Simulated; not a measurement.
**Run report: CoSn2, geometry relaxation (part 4 of 4)**

Continued. System: CoSn2 (I4/mcm, 6 atoms in the cell). Method: DFT r2SCAN, scalar-relativistic, plane waves, PAW, spin-polarised; cutoff 500 eV, 8×8×8 k-mesh, Gaussian smearing of 0.1 eV, collinear spins. The structure derives from an entry of the Crystallography Open Database.

Geometry of the input (Å; fractional positions):
```
-3.1825  3.1825  2.7285
3.1825  -3.1825  2.7285
3.1825  3.1825  -2.7285
Co 0.2500  0.2500  0.0000
Co 0.7500  0.7500  0.0000
Sn 0.6580  0.1580  0.8160
Sn 0.1580  0.3420  0.5000
Sn 0.3420  0.8420  0.1840
Sn 0.8420  0.6580  0.5000
```

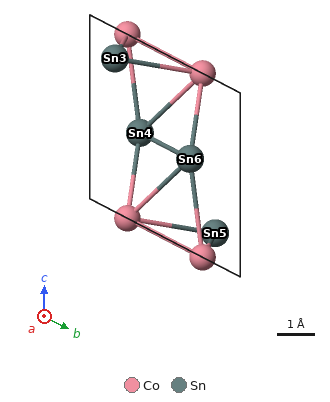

**Figure 1.** The geometry at step 4 of the log (ball-and-stick view of the cell of the calculation, along the a axis; atoms are numbered from 1 in the order of the input).

What the program printed, continued
```
  k-point 1 ↑: bands = ["-82.7413", "-82.7353", "-44.6625", "-44.6110", "-44.6109", "-44.6039", "-44.6039", "-44.5894", "-7.2007", "-7.1663", "-7.1601", "-7.1569", "-7.1289", "-7.1273", "-7.1078", "-7.0850", "-7.0796", "-7.0451", "-7.0344", "-6.9957", "-6.9811", "-6.9593", "-6.9590", "-6.9557", "-6.9430", "-6.9096", "-6.8929", "-6.8745", "2.5522", "8.2213", "9.4634", "9.8311", "11.0681", "11.4465", "11.9548", "12.1067", "12.2501", "12.6209", "12.7701", "13.1352", "13.1716", "14.0817", "14.0856", "14.5194", "14.5314", "14.6156", "15.7285", "16.0001", "16.0650", "16.2473", "18.1699", "19.0451", "19.3254", "22.2743", "22.6563", "23.4639"]
  k-point 2 ↑: bands = ["-82.7413", "-82.7353", "-44.6626", "-44.6111", "-44.6109", "-44.6039", "-44.6039", "-44.5894", "-7.2219", "-7.1840", "-7.1708", "-7.1426", "-7.1297", "-7.1218", "-7.1087", "-7.0801", "-7.0588", "-7.0286", "-7.0223", "-7.0141", "-6.9928", "-6.9606", "-6.9580", "-6.9432", "-6.9280", "-6.9273", "-6.8942", "-6.8699", "2.9453", "7.0207", "9.0080", "9.7982", "11.1832", "11.4348", "11.5604", "11.6400", "12.4701", "13.0452", "13.1174", "13.1495", "13.4890", "14.0859", "14.1216", "14.4912", "14.5463", "15.3503", "16.0198", "16.6968", "16.9860", "17.1263", "17.9980", "18.6610", "18.6833", "22.6625", "23.0596", "23.1167"]
  k-point 58 ↓: bands = ["-82.7413", "-82.7353", "-44.6627", "-44.6111", "-44.6111", "-44.6039", "-44.6039", "-44.5894", "-7.2273", "-7.2195", "-7.2082", "-7.1627", "-7.0977", "-7.0977", "-7.0862", "-7.0862", "-7.0451", "-7.0451", "-7.0422", "-7.0000", "-6.9761", "-6.9276", "-6.9251", "-6.9247", "-6.9247", "-6.9183", "-6.9183", "-6.9078", "6.1578", "6.1578", "6.4841", "7.5985", "8.3263", "8.8643", "12.1426", "12.1426", "12.8669", "13.2967", "13.5558", "14.0319", "14.2828", "14.4448", "14.4448", "15.5484", "15.6670", "16.8146", "17.9405", "18.0191", "18.0191", "18.2872", "18.2872", "20.9964", "21.7176", "21.7176", "22.5224", "24.1003"]
--- Relaxed structure (5 steps of the walk, 4 accepted, 1 SCFs on fresh bases) ---
  F+E_penalty+E_count = -34416.96821423 eV   max|allowed force component| = 1.276e-4 eV/Å   (the final SCF, on the basis selected at the relaxed cell)
  cell:  # Å, volume = 108.0950 Å³
    - [-3.156461178627271, 3.156461178627271, 2.712343749990804]
    - [3.156461178627271, -3.156461178627271, 2.712343749990804]
    - [3.156461178627271, 3.156461178627271, -2.712343749990804]
  atoms:
    - { symbol: Co, position: [0.24999999999999994, 0.24999999999999994, 7.26776004598819e-19] }
    - { symbol: Co, position: [0.7499999999999998, 0.7499999999999998, 7.26776004598819e-19] }
    - { symbol: Sn, position: [0.6668300379111122, 0.1668300379111121, 0.8336600758222242] }
    - { symbol: Sn, position: [0.16683003791111212, 0.333169962088888, 0.5] }
    - { symbol: Sn, position: [0.3331699620888877, 0.8331699620888877, 0.16633992417777585] }
    - { symbol: Sn, position: [0.8331699620888877, 0.666830037911112, 0.5000000000000001] }
--- Löwdin populations: 6 sites ---
  site symbol       q [e]    m [muB]
     0     Co     16.6698     0.0000
     1     Co     16.6698     0.0000
     2     Sn     14.0470    -0.0000
     3     Sn     14.0470    -0.0000
     4     Sn     14.0470    -0.0000
     5     Sn     14.0470    -0.0000
  spilling = 0.005248 (of n_electrons = 90.000000)
```

File populations.tsv
```
# site	symbol	l	j	q_up	q_dn
# orbitals = lowdin
# n_electrons = 90.000000
# spilling = 0.005248
0	Co	0_3S	-	0.989690	0.989690
0	Co	0_4S	-	0.274473	0.274473
0	Co	1_3P	-	2.997803	2.997803
0	Co	2_3D	-	4.072929	4.072929
1	Co	0_3S	-	0.989690	0.989690
1	Co	0_4S	-	0.274473	0.274473
1	Co	1_3P	-	2.997803	2.997803
1	Co	2_3D	-	4.072929	4.072929
2	Sn	0_5S	-	0.738249	0.738249
2	Sn	1_5P	-	1.289141	1.289141
2	Sn	2_4D	-	4.996127	4.996127
3	Sn	0_5S	-	0.738249	0.738249
3	Sn	1_5P	-	1.289141	1.289141
3	Sn	2_4D	-	4.996127	4.996127
4	Sn	0_5S	-	0.738249	0.738249
4	Sn	1_5P	-	1.289141	1.289141
4	Sn	2_4D	-	4.996127	4.996127
5	Sn	0_5S	-	0.738249	0.738249
5	Sn	1_5P	-	1.289141	1.289141
5	Sn	2_4D	-	4.996127	4.996127
```

Trajectory as extended XYZ (Å, eV, eV/Å), 6 frames, from step=1 to step=6
```
6
Lattice="-3.1825 3.1825 2.7285 3.1825 -3.1825 2.7285 3.1825 3.1825 -2.7285" Properties=species:S:1:pos:R:3:forces:R:3 step=1 energy=-34416.80722 pressure_GPa=-2.44
Co    0.0000    0.0000    1.3642    0.0000   0.0000   0.0000
Co    0.0000    0.0000    4.0927    0.0000   0.0000   0.0000
Sn    1.0057    4.1882    0.0000    0.6566   0.6566   0.0000
Sn    2.1768    1.0057    0.0000   -0.6566   0.6566   0.0000
Sn    2.1768   -1.0057    2.7285   -0.6566  -0.6566   0.0000
Sn    1.0057    2.1768    2.7285    0.6566  -0.6566   0.0000
6
Lattice="-3.1599 3.1599 2.7084 3.1599 -3.1599 2.7084 3.1599 3.1599 -2.7084" Properties=species:S:1:pos:R:3:forces:R:3 step=2 energy=-34416.75753 pressure_GPa=1.48 accepted=F
Co    0.0000    0.0000    1.3542    0.0000   0.0000   0.0000
Co    0.0000    0.0000    4.0627    0.0000   0.0000   0.0000
Sn    1.1357    4.2956    0.0000   -0.5713  -0.5713   0.0000
Sn    2.0243    1.1357    0.0000    0.5713  -0.5713   0.0000
Sn    2.0243   -1.1357    2.7084    0.5713   0.5713   0.0000
Sn    1.1357    2.0243    2.7084   -0.5713   0.5713   0.0000
6
Lattice="-3.1606 3.1606 2.7290 3.1606 -3.1606 2.7290 3.1606 3.1606 -2.7290" Properties=species:S:1:pos:R:3:forces:R:3 step=3 energy=-34416.96132 pressure_GPa=-0.89
Co    0.0000    0.0000    1.3645    0.0000   0.0000   0.0000
Co    0.0000    0.0000    4.0935    0.0000   0.0000   0.0000
Sn    1.0657    4.2263    0.0000   -0.0897  -0.0897   0.0000
Sn    2.0949    1.0657    0.0000    0.0897  -0.0897   0.0000
Sn    2.0949   -1.0657    2.7290    0.0897   0.0897   0.0000
Sn    1.0657    2.0949    2.7290   -0.0897   0.0897   0.0000
6
Lattice="-3.1570 3.1570 2.7112 3.1570 -3.1570 2.7112 3.1570 3.1570 -2.7112" Properties=species:S:1:pos:R:3:forces:R:3 step=4 energy=-34416.96875 pressure_GPa=0.00
Co    0.0000    0.0000    1.3556    0.0000   0.0000   0.0000
Co    0.0000    0.0000    4.0668    0.0000   0.0000   0.0000
Sn    1.0535    4.2105    0.0000   -0.0023  -0.0023   0.0000
Sn    2.1035    1.0535    0.0000    0.0023  -0.0023   0.0000
Sn    2.1035   -1.0535    2.7112    0.0023   0.0023   0.0000
Sn    1.0535    2.1035    2.7112   -0.0023   0.0023   0.0000
6
Lattice="-3.1565 3.1565 2.7123 3.1565 -3.1565 2.7123 3.1565 3.1565 -2.7123" Properties=species:S:1:pos:R:3:forces:R:3 step=5 energy=-34416.96877 pressure_GPa=-0.01
Co    0.0000    0.0000    1.3562    0.0000   0.0000   0.0000
Co    0.0000    0.0000    4.0685    0.0000   0.0000   0.0000
Sn    1.0532    4.2096    0.0000   -0.0001  -0.0001   0.0000
Sn    2.1033    1.0532    0.0000    0.0001  -0.0001   0.0000
Sn    2.1033   -1.0532    2.7123    0.0001   0.0001   0.0000
Sn    1.0532    2.1033    2.7123   -0.0001   0.0001   0.0000
6
Lattice="-3.1565 3.1565 2.7123 3.1565 -3.1565 2.7123 3.1565 3.1565 -2.7123" Properties=species:S:1:pos:R:3:forces:R:3 step=6 energy=-34416.96821 pressure_GPa=-0.01
Co    0.0000    0.0000    1.3562    0.0000   0.0000   0.0000
Co    0.0000    0.0000    4.0685    0.0000   0.0000   0.0000
Sn    1.0532    4.2096    0.0000   -0.0001  -0.0001   0.0000
Sn    2.1033    1.0532    0.0000    0.0001  -0.0001   0.0000
Sn    2.1033   -1.0532    2.7123    0.0001   0.0001   0.0000
Sn    1.0532    2.1033    2.7123   -0.0001   0.0001   0.0000
```

Results in brief

- outcome: converged
- space group (tolerance 0.01 Å): I4/mcm (140)
- electrons treated: 90
- free energy: −34416.9682 eV
- Fermi energy: 15.204 eV
- gap on the k-point mesh: none (metallic)
- net moment of the cell: 0.00 μB
- integrated absolute moment: 0.00 μB
- pressure: −0.01 GPa
- final volume: 108.10 Å³
- largest force (length of the vector) at the end: under 0.001 eV/Å
- final cell: a = 5.223 Å, b = 5.223 Å, c = 5.223 Å, α = 105.64°, β = 105.64°, γ = 117.43°
- hardware: 1 thread of Intel Xeon @ 2.50GHz (Skylake/Cascade Lake), 192 GiB of memory available, shared host
- wall time: 23 min
- peak memory: 1.2 GiB

The electronic state found may not be the lowest one. Warnings of the run: starting moments were lost or changed.
